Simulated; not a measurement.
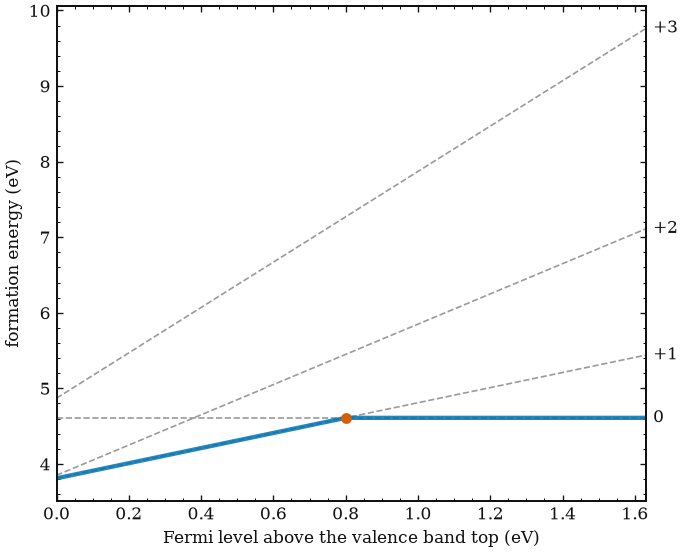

Plotted: formation energy of each charge state against the Fermi level for interstitial (added C) in AlGaP₂. The thick line follows the lowest charge state; the axis spans the host's computed gap.

Structure:
```yaml
crystal:
  lattice:
    - [3.89610, 0.00000, 0.00000]
    - [0.00000, 3.89610, 0.00000]
    - [0.00000, 0.00000, 5.50200]
  atoms:
    - { symbol: Al, position: [0.50000, 0.50000, 0.50000] }
    - { symbol: Ga, position: [0.00000, 0.00000, 0.00000] }
    - { symbol: P, position: [0.00000, 0.50000, 0.25120] }
    - { symbol: P, position: [0.50000, 0.00000, 0.74880] }
```

How it was computed, with an electronic-structure code: charge states of a point defect in a periodic supercell, each relaxed, energies over the elements' standard states with the Fermi level at the host's valence band top, point-charge and potential alignment terms added, no band filling term, levels over that top; plane waves with PAW datasets; energies extrapolated to zero smearing. Level: PBE, allowed.

| setting | value |
| --- | --- |
| host atoms in supercell | 32 |
| wave cutoff | 420 eV |
| k mesh | 2×2×2 |
| occupations | Gaussian |
| smearing width | 0.01 eV |
| k shift | (0.5, 0.5, 0.5) (mesh steps) |
| start displacement | 0.06 Å |
| defect kind | interstitial |
| added element | C |
| defect place | (0.5, 0.5, 0) (fraction of the host cell vector) |
| host gap | 1.632 eV |
| static dielectric xx yy zz | (11.58, 11.58, 11.63) |

Question: Where do the charge transition levels lie?

Answer: The stable charge changes at 0.80 eV (+1/0) above the valence band top.

Question: Which charge is stable in p-type, intrinsic and n-type conditions?

Answer: Of the charges run, the lowest is +1 at the valence band top, 0 at mid-gap and 0 at the conduction band bottom, 1.63 eV higher.

Caveats: a crossing between the sampled k points may be missed; charged cell in a neutralising background; coarse k mesh; fractional moment from partly filled bands; narrow smearing for a metal; potential alignment in doubt; random start near the defect, other minima possible; small supercell.

The computed values:

| charge | formation energy with the Fermi level at the valence band top (eV) |
| --- | --- |
| +3 | 4.87 |
| +2 | 3.85 |
| +1 | 3.81 |
| 0 | 4.61 |

Wall times: PBE single point (32 atoms), 7.1 s on 4 threads of Arm Neoverse V2; PBE relaxation (4 runs, 33 atoms), 59 s to 4 min each on 4 threads of Intel Xeon Platinum 8488C (Sapphire Rapids). Launch command of the longest: `dft run input.yaml --threads 4 --pin off --max-ram 10240MiB --backend cpu --events-out ev --progress --plain --runs-dir out`. The times give a sense of scale, and aren't a controlled comparison. The machines were shared, and the program was a development build.
